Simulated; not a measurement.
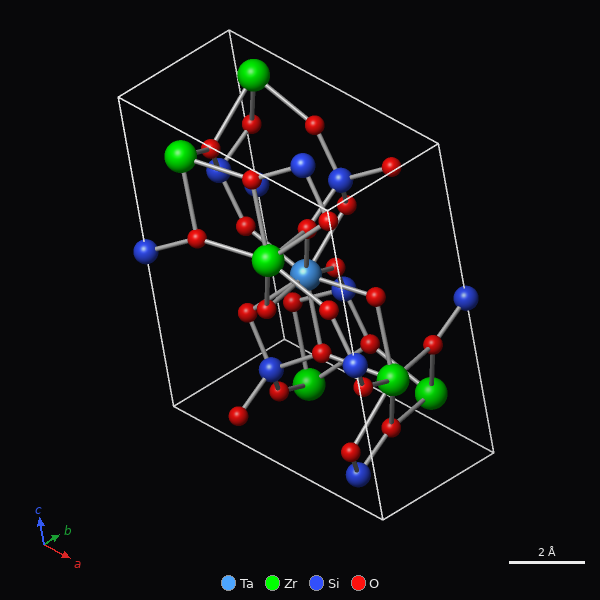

We look at a ball-and-stick model of the crystal slightly off an axis. Atoms at the boundary of the supercell (the box) are drawn once for each face, edge or corner they touch. The host is ZrSiO$_{4}$, in a cell of 36 sites, and the cell carries a charge of +1.

**How does this supercell depart from the perfect host?**

Tantalum on a zirconium site (a substitutional impurity). It is bonded to eight O at about 2.1 to 2.2 Å. Some metal-metal contacts may not be counted.

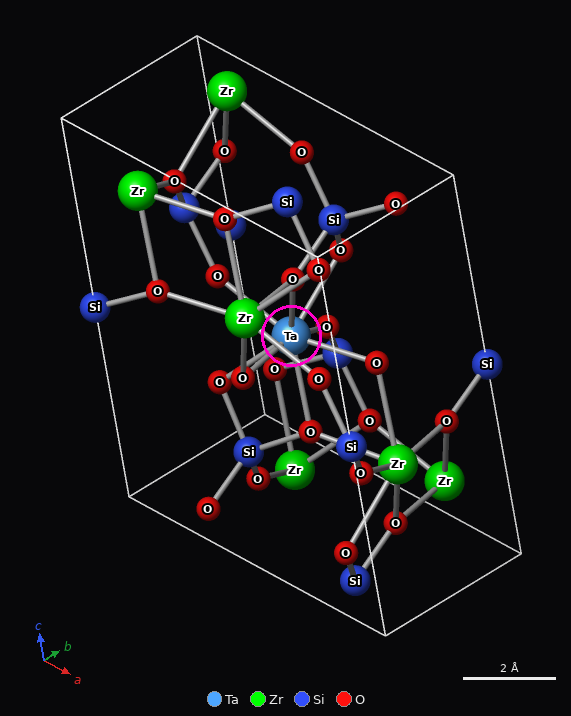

The same cell with a ring at the defect's site.

The atoms were relaxed in the host's cell with DFT PBE, scalar-relativistic, plane waves, PAW.

The PBE relaxation behind this (36 atoms in its input) needed 17 s on 8 threads of Arm Neoverse V1, with a peak memory of 1.5 GiB. The machine was shared, so the time is rough. The program was a development build.
